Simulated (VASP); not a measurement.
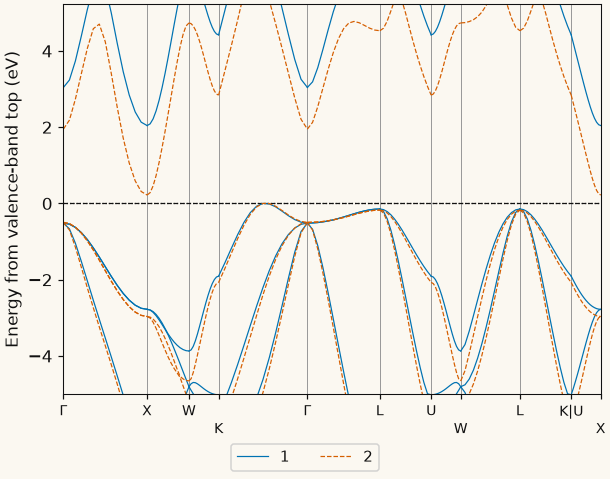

Band structures of rocksalt GaN, space group Fm-3m (No. 225), 2 atoms in the primitive cell (cubic a = 4.270 Å), by two methods on the same cell. Each is counted from its own valence-band top.

Which curve is which? The methods: LDA, TB-mBJ.

1 is TB-mBJ; 2 is LDA. TB-mBJ gives a gap of 2.04 eV along the path and LDA gives a gap of 0.22 eV along the path.

Settings. TB-mBJ: VASP PAW PBE potentials, release 64 (Ga_d, N), no spin polarisation, no spin-orbit coupling, 10×10×10 k mesh, 520 eV cutoff, Gaussian smearing of 0.02 eV (VASP 6.6.1). LDA: VASP PAW LDA potentials, release 64 (Ga_d, N), no spin polarisation, no spin-orbit coupling, 10×10×10 k mesh, 520 eV cutoff, Gaussian smearing of 0.02 eV (VASP 6.6.1).

The usual form of GaN is wurtzite. The cell was derived from a database entry in an earlier step, so it needn't be the measured one. LDA, GGA and most meta-GGA functionals understate gaps. TB-mBJ: the PAW data sets were made with another functional. TB-mBJ: this is a model potential built to give gaps, with no total energy.

Wall-clock times with 2 atoms in the input: LDA band structure, 28 s; TB-mBJ band structure, 79 s. They ran on one MPI rank of Intel Xeon Platinum 8488C (Sapphire Rapids). Launch command: `mpirun -np 1 vasp_std > vasp.out`. Each time covers all that its run computed. The hosts were shared, so the times are rough.
